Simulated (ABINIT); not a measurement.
Scan of the k-point mesh.
ScF3 (Pm-3m, 4 atoms in the cell); Kohn-Sham DFT of a periodic cell, PBEsol, JTH PAW PBE v2.0 in ABINIT; cutoff 625.86 eV, Fermi–Dirac smearing of 0.05 eV.
ΔE is the free energy less its value at the densest setting, 9×9×9.
Dashed lines or grey bands mark the tolerance: 1 meV/atom and 0.1 GPa.
Values: 3×3×3, 4×4×4, 6×6×6 and 9×9×9.

How do the results converge (to 1 meV/atom and 0.1 GPa)?

The free energy is within 1 meV/atom of the densest setting's value from 4×4×4 on. It is off by +3.8 meV/atom at 3×3×3. The pressure is within 0.1 GPa of the densest setting's value at every setting shown, 3×3×3 included. The largest deviation is 0.07 GPa. The system has a gap, so the error falls steeply with the mesh.

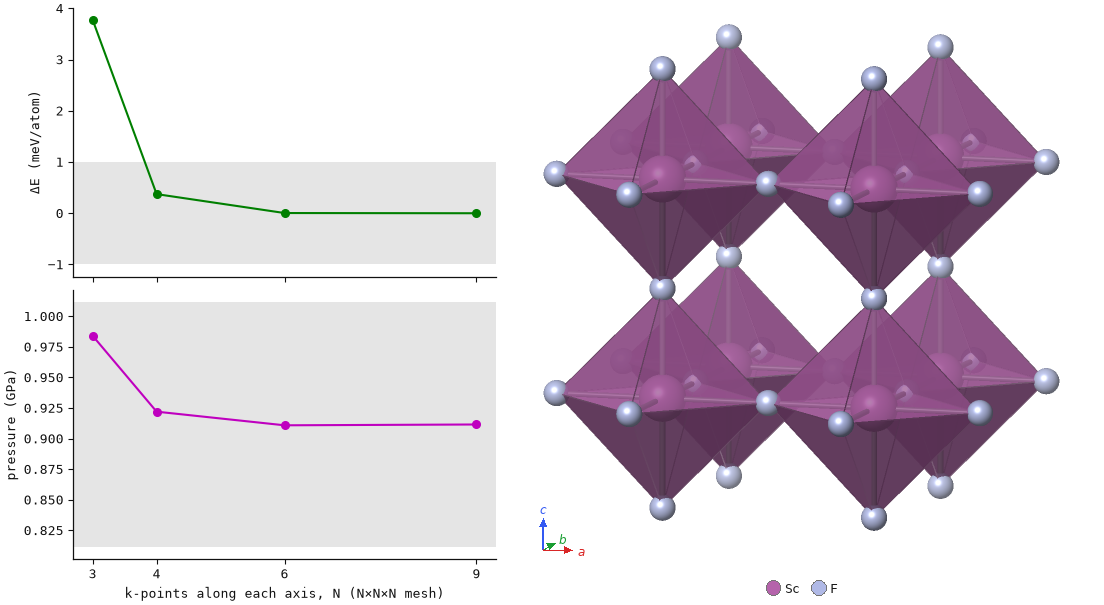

Beside the plot: the structure.

Run times: 4 timed runs behind this (PBEsol single point; inputs of 4 atoms) needed 28 s to 2.1 min of wall time each, on one thread of Arm Neoverse V2. Launch command: `abinit run.abi > log 2>&1`. The hosts were shared with other jobs, which can slow a run.
